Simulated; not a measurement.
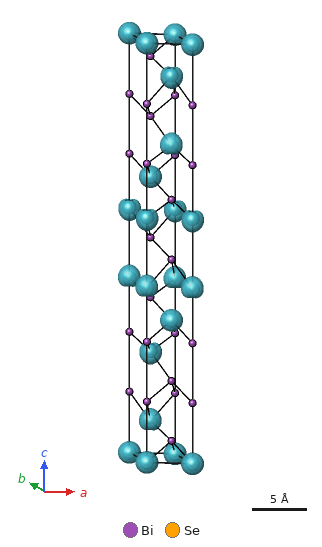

*Bi4Se3. Isosurface of the electron localisation function at 0.75 (cyan), seen slightly off an axis. Only the valence region is drawn (cores and ρ < 0.01 e/Å³ removed). Sticks mark near contacts.*

Space group R-3m.

All numbers below come from an electronic-structure code, DFT PBEsol, scalar-relativistic, plane waves, PAW.

Core electrons are frozen (PAW), and the valence fields are smoothed inside the atomic spheres.

Identify the bonds, lone pairs and shells in this picture.

Answer. The ELF exceeds this value in nine regions wrapped around Se (the valence shell of each), counted in one cell of 21 atoms. Any copies at cell faces, edges or corners count once. Along the contacts the grid gives the following. Bi–Se (2.90 Å): the ELF is about 0.45 at the midpoint and 0.35 at its lowest between the atoms. Bi–Bi (3.02 Å): the ELF reaches about 0.50 near the midpoint.

Metal or insulator at this level of theory?

Answer. It has no gap at the Fermi level at this level of theory.

The PBEsol relaxation behind this (7 atoms in its input) took 3.1 min on 2 threads of Intel Xeon Platinum 8488C (Sapphire Rapids), with a peak memory of 1.8 GiB. The host was shared, so the time is rough. The program was a development build.
